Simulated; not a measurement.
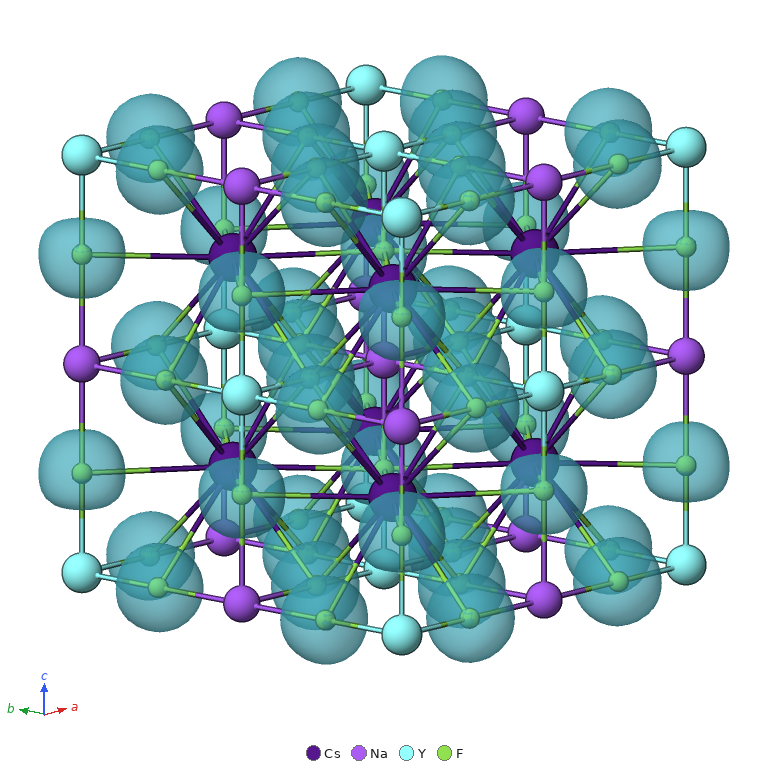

Figure. Cs$_{2}$NaYF$_{6}$. Isosurface of the electron localisation function at 0.6 (cyan), seen at an oblique angle. Core shells and regions of very low density are left out. Sticks mark near contacts.

Space group Fm-3m.

Computed with DFT PBE, spin-orbit coupling, plane waves, PAW.

In a PAW calculation such maps are meaningful between the atoms, not at the nuclei.

The calculation's input:

```
crystal:
  lattice:
    - [0.0, 4.6000578039, 4.6000578039]
    - [4.6000578039, 0.0, 4.6000578039]
    - [4.6000578039, 4.6000578039, 0.0]
  atoms:
    - { symbol: Cs, position: [0.25, 0.25, 0.25] }
    - { symbol: Cs, position: [0.75, 0.75, 0.75] }
    - { symbol: Na, position: [0.5, 0.5, 0.5] }
    - { symbol: "Y", position: [0.0, 0.0, 0.0] }
    - { symbol: F, position: [0.7617742108, 0.2382257892, 0.2382257892] }
    - { symbol: F, position: [0.2382257892, 0.7617742108, 0.2382257892] }
    - { symbol: F, position: [0.2382257892, 0.7617742108, 0.7617742108] }
    - { symbol: F, position: [0.7617742108, 0.2382257892, 0.7617742108] }
    - { symbol: F, position: [0.2382257892, 0.2382257892, 0.7617742108] }
    - { symbol: F, position: [0.7617742108, 0.7617742108, 0.2382257892] }
basis:
  ecutwfc: 420
kpoints:
  mp_grid: { grid: [4, 4, 4] }
  band_path:
    path:
      - [[0.0, 0.0, 0.0], [0.5, 0.0, 0.5], [0.625, 0.25, 0.625]]
      - [[0.375, 0.375, 0.75], [0.0, 0.0, 0.0], [0.5, 0.5, 0.5], [0.5, 0.25, 0.75], [0.5, 0.0, 0.5]]
    npoints: 10
hamiltonian:
  xc: pbe
scf:
  occupations: { method: gaussian, width: 0.02 }
output:
  forces: true
  stress: true
  eigenvalues: true
  populations: true
  dos: { projected: true, de: 0.02 }
  bader: false
  write_density: true
  write_potential: true
  elf: true
  volumetric_format: npy
magnetization:
  noncollinear: true
  spin_orbit: true
```

Run with:

```sh
dft run input.yaml --threads 2 --pin off --max-ram 5120MiB --backend cpu --events-out ev --progress --plain --runs-dir out
```

Below, planes, directions and counts refer to the conventional cell (a = 9.20 Å, b = 9.20 Å, c = 9.20 Å, α = 90.00°, β = 90.00°, γ = 90.00°).

Question: Describe the localisation domains.

Answer: The ELF exceeds this value in 24 regions wrapped around F (the valence shell of each), counted in one cell of 40 atoms. Regions shared between cells count once.

Values along some short contacts:
Y–F (2.19 Å): the ELF peaks at about 0.80 in the valence shell of F, 0.6 Å from its nucleus, and drops to about 0.15 between the two atoms: a closed-shell, largely ionic contact. Na–F (2.41 Å): the ELF is about 0.05 at the midpoint; a closed-shell, largely ionic contact.

Question: Does the calculation give a band gap?

Answer: It is gapped, with a Kohn–Sham gap of 6.9 eV at the computed k-points (the band edges may lie off the mesh, which would make the gap smaller).

Time and hardware: the PBE single point with spin-orbit coupling behind this (10 atoms in its input) took 5.9 min (wall time) on 2 threads of AMD EPYC (Zen 3), with a peak memory of 1.7 GiB. The host was shared, so the time is rough. The program was a development build.
